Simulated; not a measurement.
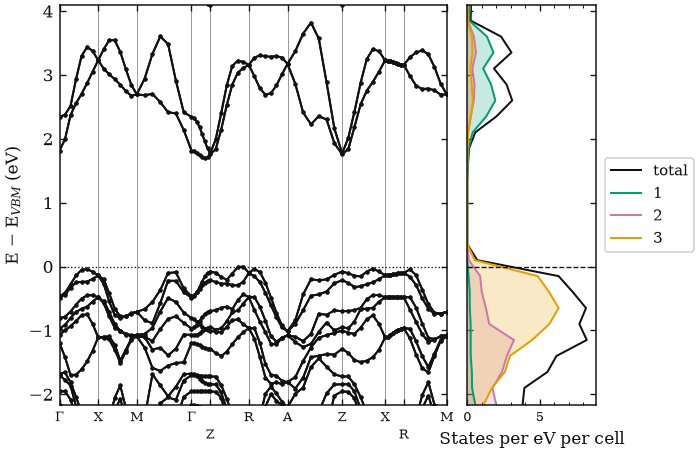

Band structure and density of states. Energies are counted from the top of the valence band. The path runs straight from each named point to the next. The partial curves are projected on Löwdin-orthogonalised atomic shells.

Structure: BiBrO, space group P4/nmm (No. 129), 6 atoms in the cell, a database entry, rescaled; a = 3.97 Å, b = 3.97 Å, c = 8.22 Å, α = 90.00°, β = 90.00°, γ = 90.00°.

DFT with PBEsol, PAW plane waves, spin-orbit coupling, 8×8×4 k mesh, 420 eV cutoff.

The numbered curves are projections. Which is which? The candidates: Bi 6p, Br 4p, O 2p.

1 is Bi 6p; 2 is O 2p; 3 is Br 4p.

Read off the fundamental gap and say whether it is direct.

A semiconductor. The gap along this path is 1.69 eV and indirect, from the valence-band top between Z and R to the conduction-band bottom between Γ and Z; the smallest direct gap is 1.81 eV, between Γ and Z.

The atoms aren't at rest in this cell (largest force 0.4 eV/Å), so the relaxed material can differ.

Timing: the run behind this (6 atoms in its input) took 42 s of wall time on 2 threads of AMD EPYC 9R45 (Zen 5), with a peak memory of 1.3 GiB. Launch command: `dft run input.yaml --threads 2 --pin off --max-ram 5120MiB --backend cpu --events-out ev --progress --plain --runs-dir out`. The host was shared, and the program was a development build.
